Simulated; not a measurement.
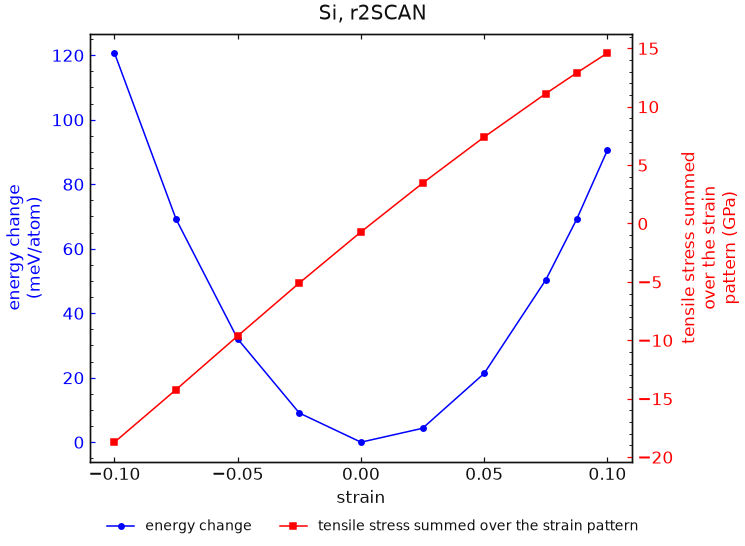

Method: homogeneous strain of a crystal along one Voigt pattern with engineering shear, fractional coordinates fixed, by plane-wave density functional theory with PAW datasets, free energies less that of the undisturbed cell; scalar-relativistic. Level: r2SCAN, no spin polarisation.

wave cutoff 500 eV; k mesh 10×10×10; occupations Gaussian; smearing width 0.05 eV; k shift (0, 0, 0) (mesh steps); start as given; strain pattern (0, 0, 1, 0, 0, 0) (xx yy zz yz xz xy with engineering shear).

Structure:
```
CELL_PARAMETERS angstrom
0.00000 2.71547 2.71547
2.71547 0.00000 2.71547
2.71547 2.71547 0.00000
ATOMIC_POSITIONS crystal
Si 0.50000 0.50000 0.50000
Si 0.75000 0.75000 0.75000
```

Caption: Energy change and tensile stress summed over the strain pattern against strain for Si, space group Fd-3m (No. 227).

The energy rises on both sides of the starting structure, which is therefore the lowest of these points. The energy change is 121 meV/atom at strain −0.1000 and 91 meV/atom at 0.1000; the lowest computed point is at strain 0.0000 (0 meV/atom), in a single well. The tensile stress summed over the strain pattern rises from −18.7 GPa at strain −0.1000 to 14.6 GPa at 0.1000, and changes sign near 0.004. The slope of stress against strain at the start, which at zero pressure is the clamped-ion constant C33, is 172 GPa.

Limits of the calculation: gap closes along the scan on a mesh chosen for the insulator; reference crystal is not relaxed.

Run times: 10 of the runs behind this (r2SCAN single point; inputs of 2 atoms) took 1.7 to 14 s of wall time each (median 12 s), on one thread of Intel Xeon 6975P-C (Granite Rapids) or Intel Xeon at 2.5 GHz (Skylake/Cascade Lake). Launch command: `dft run input.yaml --threads 1 --pin off --max-ram 2560MiB --backend cpu --events-out ev --progress --plain --runs-dir out`. The hosts were shared with other jobs. The program was a development build.
